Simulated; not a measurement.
System: V$_{2}$N$_{3}$.

```
V N
1.0
     2.80614    0.00000    0.00000
    -1.40307    2.43019    0.00000
     0.00000    0.00000    6.21796
V N
2 3
Direct
  0.66667 0.33333 0.29910
  0.33333 0.66667 0.70090
  0.00000 0.00000 0.50000
  0.00000 0.00000 0.10788
  0.00000 0.00000 0.89212
```

Space group P-3m1; a cell that goes back to a database of computed crystals (as listed there, or changed since), not necessarily the ambient phase; spin-polarised.

Method: DFT r2SCAN, scalar-relativistic, plane waves, PAW.

**Predict the valence pseudo-density, electron localisation function and spin density between the atoms.**

N–N (1.34 Å): ρ is about 2.5 e/Å³ halfway; the ELF peaks at about 0.85 between the atoms.
V–N (2.01 Å): ρ at the midpoint is about 0.7 e/Å³; the ELF peaks at about 0.85 in the valence shell of N, 0.7 Å from its nucleus, and is about 0.30 at the midpoint (no localised pair shows between them).
The largest spin moments sit on V: +0.4 μB (×2) in one cell of 5 atoms: parallel main moments (a ferromagnetic arrangement) in this solution. The cell of the calculation (5 atoms) carries 0.9 μB of net spin moment.

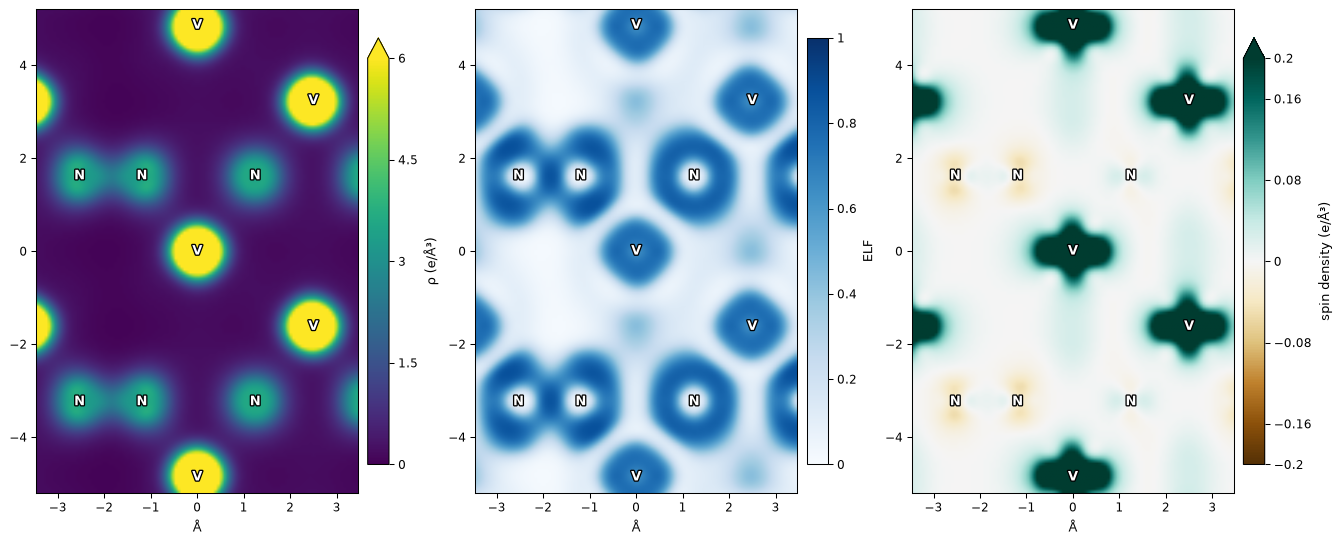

Computed valence pseudo-density, electron localisation function and spin density on the (110) plane of the conventional cell, in this order. 

The density is the valence pseudo-density of a PAW calculation; it isn't the true density close to the nuclei.

Time and hardware: the r2SCAN single point behind this (5 atoms in its input) needed 26 s of wall time on 2 threads of virtual AMD Turin (Zen 5), with a peak memory of 0.66 GiB. Launch command: `dft run input.yaml --threads 2 --pin off --max-ram 5120MiB --backend cpu --events-out ev --progress --plain --runs-dir out`. The host was shared, and the program was a development build.
